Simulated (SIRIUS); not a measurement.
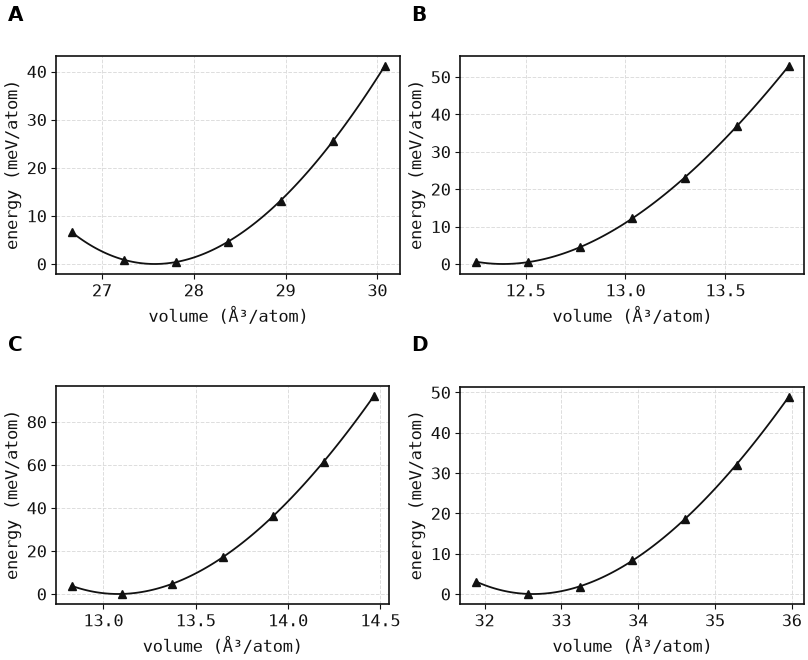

Each panel shows the energy against volume for one of these solids: Bi₂Se₃, R-3m (No. 166); CdF₂, Fm-3m (No. 225); Si₂W, P6_222 (No. 180); Te, P3_121 (No. 152).

Method: all-electron LAPW DFT, no spin polarisation; energies at scaled volumes of the given cell, shape and fractions fixed, counted from the fit's minimum, third-order Birch-Murnaghan fit (SIRIUS 7.12.0). Level: LDA.

Question: Match the panels to the solids.

Answer: A is Bi₂Se₃ (energy from 0.46 meV/atom to 41.14 meV/atom, V0 27.57 Å³/atom, B0 67.5 GPa); B is CdF₂ (energy from 0.51 meV/atom to 52.93 meV/atom, V0 12.39 Å³/atom, B0 128 GPa); C is Si₂W (energy from 0.04 meV/atom to 92.01 meV/atom, V0 13.08 Å³/atom, B0 241 GPa); D is Te (energy from 0.10 meV/atom to 48.94 meV/atom, V0 32.63 Å³/atom, B0 55.9 GPa).

For Bi₂Se₃, limits of the calculation: spin-orbit coupling left out, heavy elements; shape and atomic fractions are frozen while scaling, which makes layered, chain and framework solids too stiff.

For Si₂W, limits of the calculation: shape and atomic fractions are frozen while scaling, which makes layered, chain and framework solids too stiff.

For Te, limits of the calculation: shape and atomic fractions are frozen while scaling, which makes layered, chain and framework solids too stiff.

Timing: 4 timed runs behind this (LDA equation of state; inputs of 3 to 9 atoms) took 8 to 45 min of wall time each, on 1 to 2 threads of various AMD EPYC, Arm Neoverse and Intel Xeon processors. The hosts were shared, so the times are rough.
